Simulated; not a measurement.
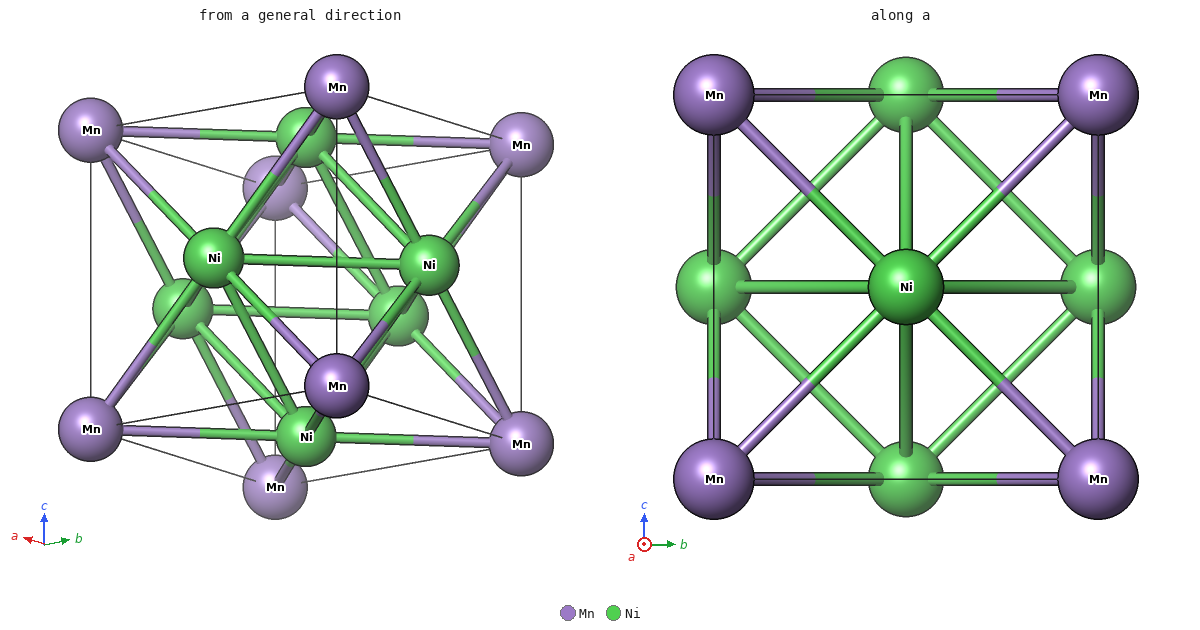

Shown here is a ball-and-stick view of the crystal, taken from a general direction and along the a axis. The lines enclose the conventional unit cell; boundary atoms appear with their images.

Edges and angles: a = 3.59 Å, b = 3.59 Å, c = 3.59 Å, α = 90.00°, β = 90.00°, γ = 90.00°.

Bonds shown: Mn–Ni up to 2.85 Å, Ni–Ni up to 2.85 Å (cut-off distances).

Which compound is drawn?

Answer. MnNi$_{3}$. The cell holds 1 Mn, 3 Ni, counting shared atoms by their share.

Which of the 230 space groups is it?

Answer. Pm-3m (No. 221), with Mn on 1a and Ni on 3c.

Which textbook structure type do you recognise?

Answer. Cu₃Au (L1₂) type.

What kind of network do the bonds form?

Answer. The bonds build a three-dimensional framework.

Starting structure: a structure as deposited in the Crystallography Open Database. Earlier steps of the study may have refined or changed the cell and positions. It went into a calculation with the program.

Run time: the PBE single point behind this (4 atoms in its input) needed 9.3 s of wall time on one thread of Arm Neoverse V2, with a peak memory of 0.36 GiB. The host was shared, so the time is rough. The program was a development build.
